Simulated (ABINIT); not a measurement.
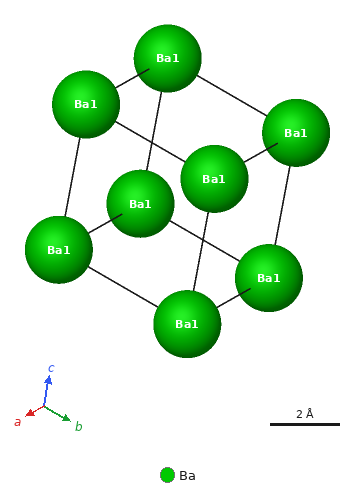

Figure 1. The structure as given in the input (spheres-only view of the cell of the calculation, seen at an oblique angle; atoms are numbered from 1 in the order of the input).

# Geometry relaxation, with input and output: Ba (part 1 of 2)

System: Ba (1 atom in the cell).
Method: Kohn-Sham DFT of a periodic cell, PBEsol, JTH PAW PBE v2.0, no spin polarisation (ABINIT 10.8.3).

The structure derives from an entry of the Crystallography Open Database.

What the program printed
```
.Version 10.8.3 of ABINIT
 Symmetries : space group Im -3 m (#229); Bravais cI (body-center cubic)
================================================================================
 Values of the parameters that define the memory need of the present run
     intxc =       0    ionmov =       2      iscf =      17    lmnmax =      18
     lnmax =       6     mgfft =      32  mpssoang =       3    mqgrid =    3001
     natom =       1  nloc_mem =       2    nspden =       1   nspinor =       1
    nsppol =       1      nsym =      48    n1xccc =       1    ntypat =       1
    occopt =       3   xclevel =       2
       mpw =        1499          nfft =       32768          nkpt =          16
 PAW method is used; the additional fine FFT grid is defined by:
   mgfftf=        45    nfftf =     91125
================================================================================
================================================================================

--------------------------------------------------------------------------------
------------- Echo of variables that govern the present computation ------------
--------------------------------------------------------------------------------
 -outvars: echo values of preprocessed input variables --------
            acell      8.2040293170E+00  8.2040293170E+00  8.2040293170E+00 Bohr
              amu      1.37327000E+02
          chkprim           0
      chksymtnons           0
          dilatmx      1.08000000E+00
             ecut      1.50000000E+01 Hartree
           ecutsm      5.00000000E-01 Hartree
           ionmov           2
              ixc     -116133
         kptrlatt        6    0    0      0    6    0      0    0    6
          kptrlen      4.92241759E+01
            natom           1
            nband           9
            ngfft          32      32      32
          ngfftdg          45      45      45
             nkpt          16
            nstep          80
             nsym          48
            ntime          50
           ntypat           1
           occopt           3
          optcell           2
        pawecutdg      3.00000000E+01 Hartree
         pawxcdev           0
           prtden           0
        prtebands           0
           prteig           0
            prtwf           0
            rprim     -5.7735026920E-01  5.7735026920E-01  5.7735026920E-01
                       5.7735026920E-01 -5.7735026920E-01  5.7735026920E-01
                       5.7735026920E-01  5.7735026920E-01 -5.7735026920E-01
          spgroup         229
           tolmxf      2.00000000E-05
           tolsym      1.00000000E-06
           tolvrs      1.00000000E-10
           tsmear      1.83747000E-03 Hartree
            typat      1
           useylm           1
            znucl       56.00000

================================================================================

 chkinp: Checking input parameters for consistency.

================================================================================
== DATASET  1 ==================================================================

--- !DatasetInfo
iteration_state: {dtset: 1, }
dimensions: {natom: 1, nkpt: 16, mband: 9, nsppol: 1, nspinor: 1, nspden: 1, mpw: 1499, }
cutoff_energies: {ecut:  15.0, pawecutdg:  30.0, }
electrons: {nelect:   1.00000000E+01, charge:   0.00000000E+00, occopt:   3.00000000E+00, tsmear:   1.83747000E-03, }
meta: {optdriver: 0, ionmov: 2, optcell: 2, iscf: 17, paral_kgb: 0, }
...

 Real(R)+Recip(G) space primitive vectors, cartesian coordinates (Bohr,Bohr^-1):
 R(1)= -4.7365985  4.7365985  4.7365985  G(1)=  0.0000000  0.1055610  0.1055610
 R(2)=  4.7365985 -4.7365985  4.7365985  G(2)=  0.1055610  0.0000000  0.1055610
 R(3)=  4.7365985  4.7365985 -4.7365985  G(3)=  0.1055610  0.1055610  0.0000000
 Unit cell volume ucvol=  4.2506928E+02 bohr^3
 Angles (23,13,12)=  1.09471221E+02  1.09471221E+02  1.09471221E+02 degrees

 Coarse grid specifications (used for wave-functions):

 getcut: wavevector=  0.0000  0.0000  0.0000  ngfft=  32  32  32
         ecut(hartree)=     17.496   => boxcut(ratio)=   2.07354

 Fine grid specifications (used for densities):

 getcut: wavevector=  0.0000  0.0000  0.0000  ngfft=  45  45  45
         ecut(hartree)=     34.992   => boxcut(ratio)=   2.01512

--- Pseudopotential description ------------------------------------------------
- pspini: atom type   1  psp file is ./Ba.GGA_PBE-JTH.xml
 Pseudopotential format is: paw10
 basis_size (lnmax)=  6 (lmn_size= 18), orbitals=   0   0   1   1   2   2
 Spheres core radius: rc_sph= 2.31518568
 Shapefunction is SIN type: shapef(r)=[sin(pi*r/rshp)/(pi*r/rshp)]**2
 Radius for shape functions =  1.90897922
 Compensation charge density is not taken into account in XC energy/potential

   6.16863851E+02                                ecore*ucvol(ha*bohr**3)
--------------------------------------------------------------------------------

================================================================================

=== [ionmov= 2] Broyden-Fletcher-Goldfarb-Shanno method (forces)
================================================================================

--- Iteration: ( 1/50) Internal Cycle: (1/1)
--------------------------------------------------------------------------------

---SELF-CONSISTENT-FIELD CONVERGENCE--------------------------------------------

--- !BeginCycle
iteration_state: {dtset: 1, itime: 1, icycle: 1, }
solver: {iscf: 17, nstep: 80, nline: 4, wfoptalg: 10, }
tolerances: {tolvrs: 1.00E-10, }
...

     iter   Etot(hartree)      deltaE(h)  residm     nres2
 ETOT  1  -25.817526499049    -2.582E+01 6.933E-02 1.780E-01
 ETOT  2  -25.839078106240    -2.155E-02 2.933E-03 1.343E-02
 ETOT  3  -25.838978211497     9.989E-05 8.675E-04 2.971E-03
 ETOT  4  -25.838978766973    -5.555E-07 3.738E-04 4.599E-04
 ETOT  5  -25.838981944874    -3.178E-06 3.391E-05 1.816E-05
 ETOT  6  -25.838981913786     3.109E-08 3.750E-05 8.614E-07
 ETOT  7  -25.838981914165    -3.792E-10 6.174E-06 8.321E-08
 ETOT  8  -25.838981914178    -1.279E-11 9.052E-06 2.324E-09
 ETOT  9  -25.838981914211    -3.323E-11 1.208E-06 9.684E-11

 At SCF step    9       nres2   =  9.68E-11 < tolvrs=  1.00E-10 =>converged.

 Cartesian components of stress tensor (hartree/bohr^3)
  sigma(1 1)=  1.67400342E-05  sigma(3 2)=  0.00000000E+00
  sigma(2 2)=  1.67400342E-05  sigma(3 1)=  0.00000000E+00
  sigma(3 3)=  1.67400342E-05  sigma(2 1)=  0.00000000E+00

--- !ResultsGS
iteration_state: {dtset: 1, itime: 1, icycle: 1, }
comment   : Summary of ground state results
lattice_vectors:
- [ -4.7365985,   4.7365985,   4.7365985, ]
- [  4.7365985,  -4.7365985,   4.7365985, ]
- [  4.7365985,   4.7365985,  -4.7365985, ]
lattice_lengths: [   8.20403,    8.20403,    8.20403, ]
lattice_angles: [109.471, 109.471, 109.471, ] # degrees, (23, 13, 12)
lattice_volume:   4.2506928E+02
convergence: {deltae: -3.323E-11, res2:  9.684E-11, residm:  1.208E-06, diffor: null, }
etotal    :  -2.58389819E+01
entropy   :   0.00000000E+00
fermie    :   6.87172655E-02
cartesian_stress_tensor: # hartree/bohr^3
- [  1.67400342E-05,   0.00000000E+00,   0.00000000E+00, ]
- [  0.00000000E+00,   1.67400342E-05,   0.00000000E+00, ]
- [  0.00000000E+00,   0.00000000E+00,   1.67400342E-05, ]
pressure_GPa:  -4.9251E-01
xred      :
- [  0.0000E+00,   0.0000E+00,   0.0000E+00, Ba]
cartesian_forces: # hartree/bohr
- [ -0.00000000E+00,  -0.00000000E+00,  -0.00000000E+00, ]
force_length_stats: {min:   0.00000000E+00, max:   0.00000000E+00, mean:   0.00000000E+00, }
...

 Integrated electronic density in atomic spheres:
 ------------------------------------------------
 Atom  Sphere_radius  Integrated_density
    1        2.31519          6.46084348

---OUTPUT-----------------------------------------------------------------------

 Cartesian coordinates (xcart) [bohr]
  0.00000000000000E+00  0.00000000000000E+00  0.00000000000000E+00
 Reduced coordinates (xred)
  0.00000000000000E+00  0.00000000000000E+00  0.00000000000000E+00
 Cartesian forces (fcart) [Ha/bohr]; max,rms= 0.00000E+00 0.00000E+00 (free atoms)
 -0.00000000000000E+00 -0.00000000000000E+00 -0.00000000000000E+00
 Gradient of E wrt nuclear positions in reduced coordinates (gred)
  0.00000000000000E+00  0.00000000000000E+00 -0.00000000000000E+00
 Scale of Primitive Cell (acell) [bohr]
  8.20402931701652E+00  8.20402931701652E+00  8.20402931701652E+00
 Real space primitive translations (rprimd) [bohr]
 -4.73659853470418E+00  4.73659853470418E+00  4.73659853470418E+00
  4.73659853470418E+00 -4.73659853470418E+00  4.73659853470418E+00
  4.73659853470418E+00  4.73659853470418E+00 -4.73659853470418E+00
 Unitary Cell Volume (ucvol) [Bohr^3]=  4.25069280802092E+02
 Angles (23,13,12)= [degrees]
  1.09471220634491E+02  1.09471220634491E+02  1.09471220634491E+02
 Lengths [Bohr]
  8.20402931716394E+00  8.20402931716394E+00  8.20402931716394E+00
 Stress tensor in cartesian coordinates (strten) [Ha/bohr^3]
  1.67400341600185E-05  0.00000000000000E+00  0.00000000000000E+00
  0.00000000000000E+00  1.67400341600176E-05  0.00000000000000E+00
  0.00000000000000E+00  0.00000000000000E+00  1.67400341600180E-05
 Total energy (etotal) [Ha]= -2.58389819142111E+01

--- Iteration: ( 2/50) Internal Cycle: (1/1)
--------------------------------------------------------------------------------

---SELF-CONSISTENT-FIELD CONVERGENCE--------------------------------------------

--- !BeginCycle
iteration_state: {dtset: 1, itime: 2, icycle: 1, }
solver: {iscf: 17, nstep: 80, nline: 4, wfoptalg: 10, }
tolerances: {tolvrs: 1.00E-10, }
...

     iter   Etot(hartree)      deltaE(h)  residm     nres2
 ETOT  1  -25.838995318009    -2.584E+01 1.481E-06 5.067E-04
 ETOT  2  -25.838992903713     2.414E-06 2.014E-07 6.344E-05
 ETOT  3  -25.838992589882     3.138E-07 5.321E-07 1.269E-05
 ETOT  4  -25.838992509501     8.038E-08 1.184E-07 7.144E-07
 ETOT  5  -25.838992509362     1.397E-10 2.827E-07 1.130E-08
 ETOT  6  -25.838992509420    -5.805E-11 6.458E-08 1.015E-09
 ETOT  7  -25.838992509422    -1.901E-12 1.572E-07 7.134E-11

 At SCF step    7       nres2   =  7.13E-11 < tolvrs=  1.00E-10 =>converged.

 Cartesian components of stress tensor (hartree/bohr^3)
  sigma(1 1)=  1.63635261E-05  sigma(3 2)=  0.00000000E+00
  sigma(2 2)=  1.63635261E-05  sigma(3 1)=  0.00000000E+00
  sigma(3 3)=  1.63635261E-05  sigma(2 1)=  0.00000000E+00

--- !ResultsGS
iteration_state: {dtset: 1, itime: 2, icycle: 1, }
comment   : Summary of ground state results
lattice_vectors:
- [ -4.7342198,   4.7342198,   4.7342198, ]
- [  4.7342198,  -4.7342198,   4.7342198, ]
- [  4.7342198,   4.7342198,  -4.7342198, ]
lattice_lengths: [   8.19991,    8.19991,    8.19991, ]
lattice_angles: [109.471, 109.471, 109.471, ] # degrees, (23, 13, 12)
lattice_volume:   4.2442919E+02
convergence: {deltae: -1.901E-12, res2:  7.134E-11, residm:  1.572E-07, diffor: null, }
etotal    :  -2.58389925E+01
entropy   :   0.00000000E+00
fermie    :   6.89177283E-02
cartesian_stress_tensor: # hartree/bohr^3
- [  1.63635261E-05,   0.00000000E+00,   0.00000000E+00, ]
- [  0.00000000E+00,   1.63635261E-05,   0.00000000E+00, ]
- [  0.00000000E+00,   0.00000000E+00,   1.63635261E-05, ]
pressure_GPa:  -4.8143E-01
xred      :
- [  0.0000E+00,   0.0000E+00,   0.0000E+00, Ba]
cartesian_forces: # hartree/bohr
- [ -0.00000000E+00,  -0.00000000E+00,  -0.00000000E+00, ]
force_length_stats: {min:   0.00000000E+00, max:   0.00000000E+00, mean:   0.00000000E+00, }
...

 Integrated electronic density in atomic spheres:
 ------------------------------------------------
 Atom  Sphere_radius  Integrated_density
    1        2.31519          6.47461246

---OUTPUT-----------------------------------------------------------------------

 Cartesian coordinates (xcart) [bohr]
  0.00000000000000E+00  0.00000000000000E+00  0.00000000000000E+00
 Reduced coordinates (xred)
  0.00000000000000E+00  0.00000000000000E+00  0.00000000000000E+00
 Cartesian forces (fcart) [Ha/bohr]; max,rms= 0.00000E+00 0.00000E+00 (free atoms)
 -0.00000000000000E+00 -0.00000000000000E+00 -0.00000000000000E+00
 Gradient of E wrt nuclear positions in reduced coordinates (gred)
  0.00000000000000E+00  0.00000000000000E+00 -0.00000000000000E+00
 Scale of Primitive Cell (acell) [bohr]
  8.19990924523336E+00  8.19990924523336E+00  8.19990924523336E+00
 Real space primitive translations (rprimd) [bohr]
 -4.73421981006598E+00  4.73421981006598E+00  4.73421981006598E+00
  4.73421981006598E+00 -4.73421981006598E+00  4.73421981006598E+00
  4.73421981006598E+00  4.73421981006598E+00 -4.73421981006598E+00
 Unitary Cell Volume (ucvol) [Bohr^3]=  4.24429191677865E+02
 Angles (23,13,12)= [degrees]
  1.09471220634491E+02  1.09471220634491E+02  1.09471220634491E+02
 Lengths [Bohr]
  8.19990924523336E+00  8.19990924523336E+00  8.19990924523336E+00
 Stress tensor in cartesian coordinates (strten) [Ha/bohr^3]
  1.63635261270904E-05  0.00000000000000E+00  0.00000000000000E+00
  0.00000000000000E+00  1.63635261270895E-05  0.00000000000000E+00
  0.00000000000000E+00  0.00000000000000E+00  1.63635261270908E-05
 Total energy (etotal) [Ha]= -2.58389925094215E+01
```

The command was `abinit run.abi > log 2>&1`.
